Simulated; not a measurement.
# Calculations on RbCl

### Vibrations

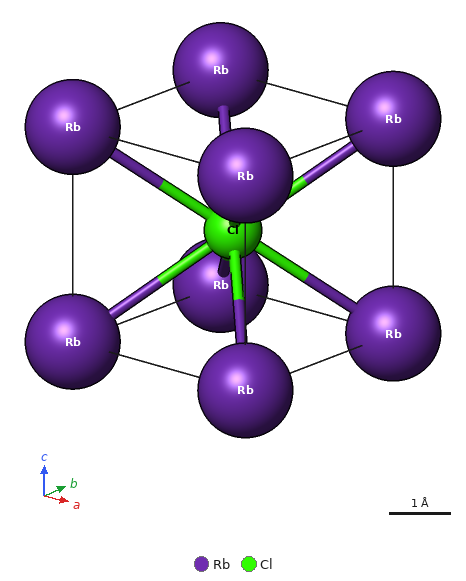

Phonons of a crystal of RbCl relaxed at 1 GPa, space group Pm-3m (No. 221), at the zone centre. A ball-and-stick model of the cell of the calculation, seen from a free direction.

All numbers below come from an electronic-structure code, DFT LDA, scalar-relativistic, plane waves, PAW.

The input:
```yaml
crystal:
  lattice:
    - [3.7421904349, 0.0, 0.0]
    - [0.0, 3.7421904349, 0.0]
    - [0.0, 0.0, 3.7421904349]
  atoms:
    - { symbol: Rb, position: [0.0, 0.0, 0.0] }
    - { symbol: Cl, position: [0.5, 0.5, 0.5] }
basis:
  ecutwfc: 420
kpoints:
  mp_grid: { grid: [6, 6, 6] }
hamiltonian:
  xc: lda
scf:
  occupations: { method: fixed }
output:
  eigenvalues: true
phonons:
  method: dfpt
  dielectric: true
  rigid_motions: translations
  eigenvectors: true
```

Frequencies are those without the non-analytic (LO–TO) term.

Question: Give the spectrum at this point.

Answer: The calculation's cell holds 2 atoms, so there are 3 optical modes, in 1 level. The optical modes span T₁u. No level is unstable.

| level | symmetry | frequency (cm⁻¹) | activity |
| --- | --- | --- | --- |
| 1 | T₁u | 132 | infrared-active |

The modes drawn as arrows (one member of each degenerate set):

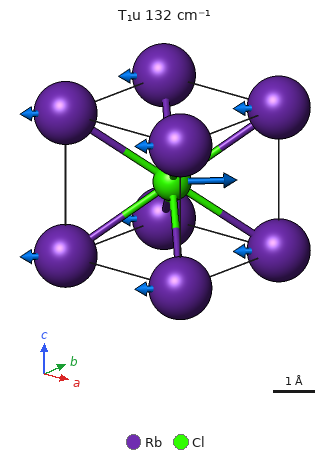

### Vibrations

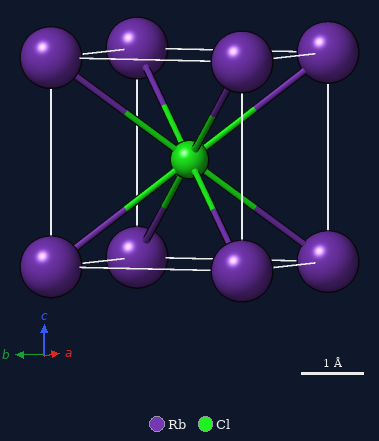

Normal modes of a crystal of RbCl relaxed at 20 GPa, space group Pm-3m (No. 221), at the zone centre. A ball-and-stick model of the cell of the calculation, seen from a free direction.

Level of theory: DFT LDA, scalar-relativistic, plane waves, PAW. Set-up: plane-wave cutoff 420 eV; k-point mesh 6 × 6 × 6; occupations fixed; target pressure 20 GPa; no spin polarisation.

Frequencies are those without the non-analytic (LO–TO) term.

Question: Which optical modes does it have, at what frequencies, and is it stable there?

Answer: The calculation's cell holds 2 atoms, so there are 3 optical modes, in 1 level. The optical modes span T₁u. No level is unstable.

| level | symmetry | frequency (cm⁻¹) | activity |
| --- | --- | --- | --- |
| 1 | T₁u | 244 | infrared-active |

The modes drawn as arrows (one member of each degenerate set):

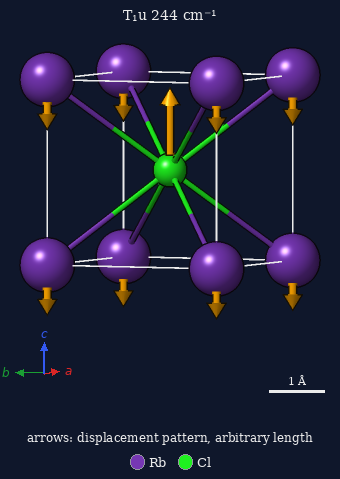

### One mode

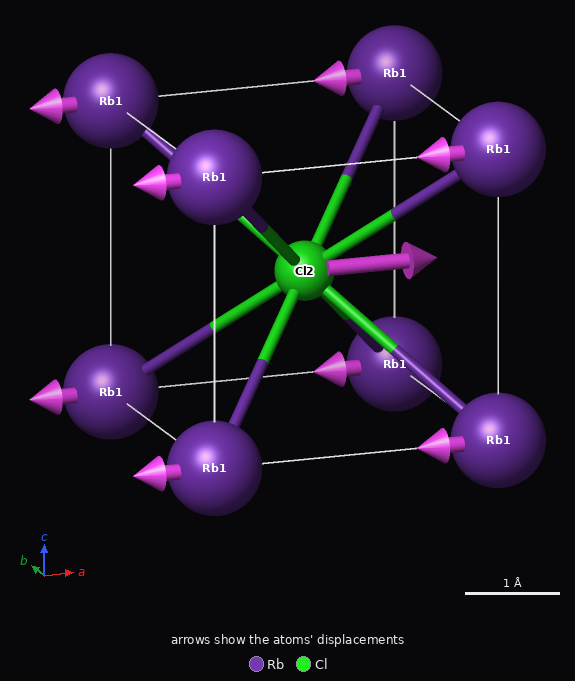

One vibrational mode of solid RbCl relaxed at 40 GPa at the zone centre. Displacements are drawn as pink arrows; their common scale and sign are arbitrary. A ball-and-stick model of the cell of the calculation, seen slightly off an axis.

Computed with DFT LDA, scalar-relativistic, plane waves, PAW. (plane-wave cutoff 420 eV; k-point mesh 6 × 6 × 6; occupations fixed; target pressure 40 GPa; no spin polarisation)

Frequencies are those without the non-analytic (LO–TO) term.

**Describe the mode and give its frequency.**

This is the T₁u mode (triply degenerate; one member of the set is drawn) at 305 cm⁻¹, the only optical level, infrared-active by symmetry. The Cl sublattice moves against the Rb sublattice, along a; the kinetic energy is shared as Cl 71 %, Rb 29 %. Its infrared intensity is 4.6 (D/Å)²/amu for the set. The value is the transverse one; the longitudinal partner lies at 342 cm⁻¹.

### One mode

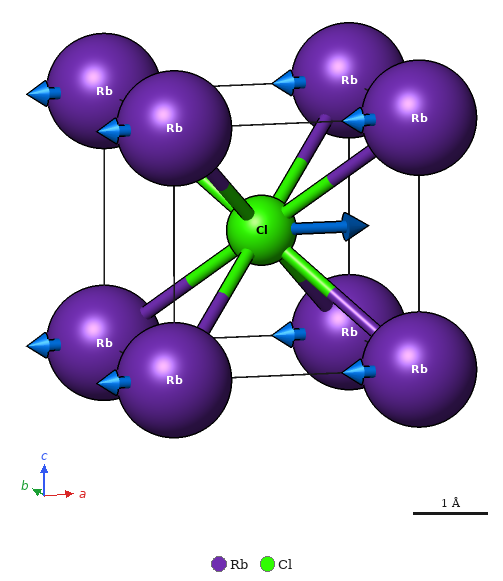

One vibrational mode of solid RbCl relaxed at 21 GPa at the zone centre. The blue arrows are the displacements of the atoms (eigenvector over the root of the mass), of arbitrary overall length and sign. Style: ball-and-stick. Shown: the cell of the calculation, slightly off an axis.

Level of theory: DFT PBE, scalar-relativistic, plane waves, PAW. Settings: plane-wave cutoff 420 eV; k-point mesh 6 × 6 × 6; occupations fixed; target pressure 21 GPa; no spin polarisation.

Frequencies are those without the non-analytic (LO–TO) term.

Describe the mode and give its frequency.

Answer. This is the T₁u mode (triply degenerate; one member of the set is drawn) at 229 cm⁻¹, the only optical level, infrared-active by symmetry. The Cl sublattice moves against the Rb sublattice, along a; the kinetic energy is shared as Cl 71 %, Rb 29 %. Its infrared intensity is 4.3 (D/Å)²/amu for the set. The value is the transverse one; the longitudinal partner lies at 274 cm⁻¹.

### Softest mode

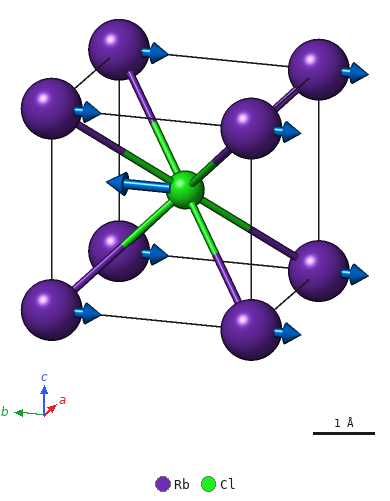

The lowest optical mode of solid RbCl relaxed at 12 GPa, space group Pm-3m (No. 221), at the zone centre. The blue arrows are the displacements of the atoms (eigenvector over the root of the mass), of arbitrary overall length and sign. Style: ball-and-stick. Shown: the cell of the calculation, from a free direction.

These are results of DFT LDA, scalar-relativistic, plane waves, PAW, not measurements. (plane-wave cutoff 420 eV; k-point mesh 6 × 6 × 6; occupations fixed; target pressure 12 GPa; no spin polarisation)

Frequencies are those without the non-analytic (LO–TO) term.

> Is the structure stable against all modes at this point?

Yes: this softest mode has a real frequency, and so have all others here. That speaks for this wave vector alone: the rest of the zone wasn't checked in this run. This is the T₁u mode (triply degenerate; one member of the set is drawn) at 209 cm⁻¹, the only optical level, infrared-active by symmetry. The Cl sublattice moves against the Rb sublattice, along b; the kinetic energy is shared as Cl 71 %, Rb 29 %. Its infrared intensity is 4.3 (D/Å)²/amu for the set. The value is the transverse one; the longitudinal partner lies at 255 cm⁻¹.

### Softest mode

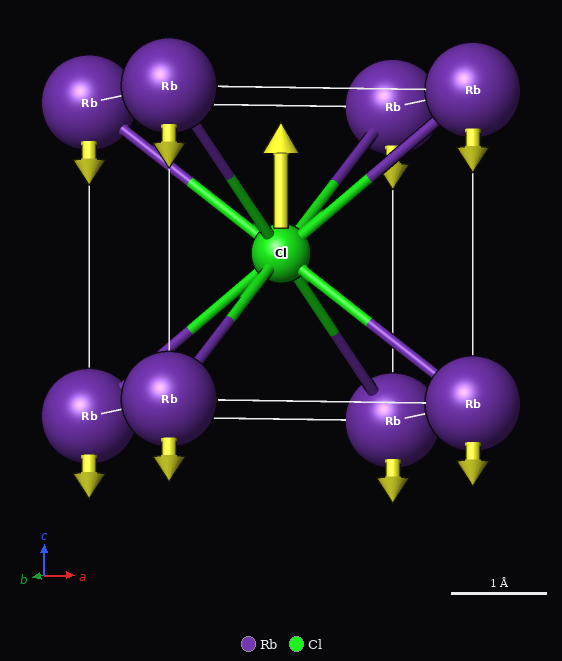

The lowest optical mode of solid RbCl relaxed at 30 GPa, space group Pm-3m (No. 221), at the zone centre. Displacements are drawn as yellow arrows; their common scale and sign are arbitrary. The picture is a ball-and-stick view of the cell of the calculation, seen from a free direction.

Theory: DFT LDA, scalar-relativistic, plane waves, PAW. (plane-wave cutoff 420 eV; k-point mesh 6 × 6 × 6; occupations fixed; target pressure 30 GPa; no spin polarisation)

Frequencies are those without the non-analytic (LO–TO) term.

Question: Is the structure stable against all modes at this point?

Answer: Yes: this softest mode has a real frequency, and so have all others here. That speaks for this wave vector alone: the rest of the zone wasn't checked in this run. This is the T₁u mode (triply degenerate; one member of the set is drawn) at 34.4 meV, the only optical level, infrared-active by symmetry. The Cl sublattice moves against the Rb sublattice, along c; the kinetic energy is shared as Cl 71 %, Rb 29 %. Its infrared intensity is 4.5 (D/Å)²/amu for the set. The value is the transverse one; the longitudinal partner lies at 316 cm⁻¹.

Wall times: LDA phonon run (5 runs), 9.5 to 14 s each; PBE phonon run, 12 s. They ran on one thread (processor not recorded). Each time covers all that its run computed. The program was a development build.
